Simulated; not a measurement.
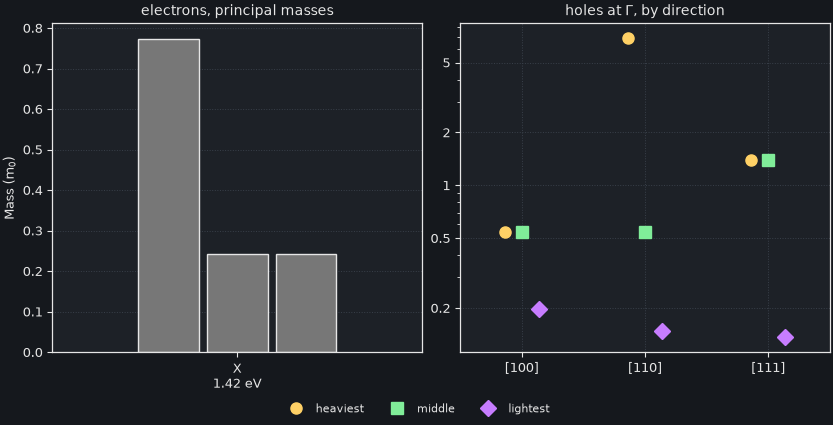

Effective masses at the band extrema of zincblende AlP, space group F-43m, 2 atoms in the primitive cell, in a cell relaxed beforehand (cubic a = 5.434 Å), in units of the free-electron mass, from finite differences of the levels. Left, the three principal masses of each conduction valley, with its energy above the valence top; right, the masses of the bands that meet at the valence top.

Level of theory: LDA, built-in PAW set, no spin polarisation, no spin-orbit coupling, 8×8×8 k mesh, 420 eV cutoff, fixed occupations.

> What are the masses of the lowest valley?

It lies at X, 1.42 eV above the valence top, with one mass of 0.773 and two of 0.241. Its 3 equivalent valleys give a density-of-states mass N^(2/3) (m1 m2 m3)^(1/3) = 0.74, and averaged over them a conductivity mass 3/(1/m1 + 1/m2 + 1/m3) = 0.313.

> How do the hole masses depend on direction?

Along [100] 0.539, 0.539 and 0.198; along [110] 6.86, 0.539 and 0.148; along [111] 1.4, 1.4 and 0.136.

The PAW data sets were made with another functional. LDA, GGA and most meta-GGA functionals understate gaps. Without spin-orbit coupling the bands that meet at the top aren't the heavy and light holes of experiment. An understated gap makes light masses too light.

Cost: the run behind this (2 atoms in its input) took 1.7 s on one thread of Arm Neoverse V2, with a peak memory of 0.22 GiB. Command: `dft run input.yaml --threads 1 --pin off --max-ram 3072MiB --backend cpu --events-out ev --progress --plain --runs-dir out`. The host was shared, and the program was a development build.
